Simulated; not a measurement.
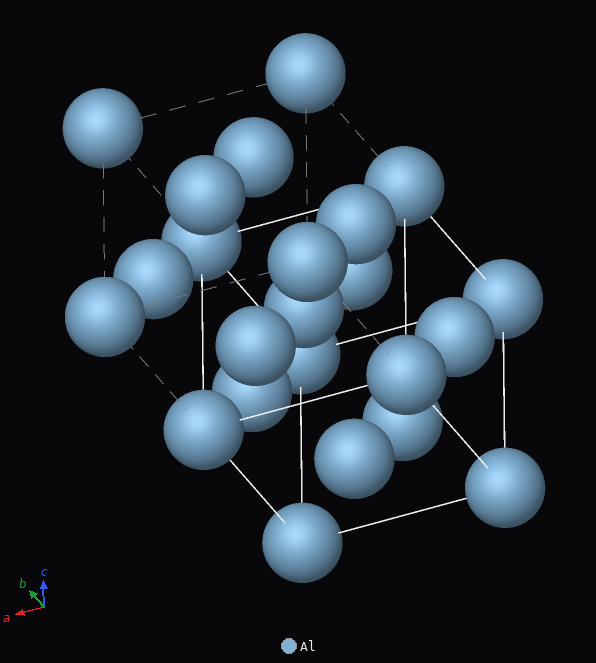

Spheres-only representation of a periodic structure, projected from a general direction. Shown are 1×2×1 repeats of the drawn cell (a repeat of the simulation cell), one of them outlined in solid lines.

Al, a = 4.00 Å, b = 4.00 Å, c = 4.04 Å, α = 90.00°, β = 89.40°, γ = 90.00°.

All computed values are from DFT PBEsol, scalar-relativistic, plane waves, PAW. Settings: a 420 eV plane-wave basis, k-points about 0.24 Å⁻¹ apart, Gaussian smearing of 0.1 eV, no spin polarisation.

### Metal or not?

No gap: in this calculation bands cross the Fermi level.

### How far is the cell from zero pressure?

The computed pressure is 0.1 GPa, close to zero.

Its origin is a structure based on an entry of the Materials Project. The cell was then strained or its atoms displaced on purpose. A calculation with the program used it as input.

The PBEsol single point behind this (2 atoms in its input) took 1.6 s on 4 threads of Arm Neoverse V1, with a peak memory of 0.38 GiB. The host was shared, and the program was a development build.
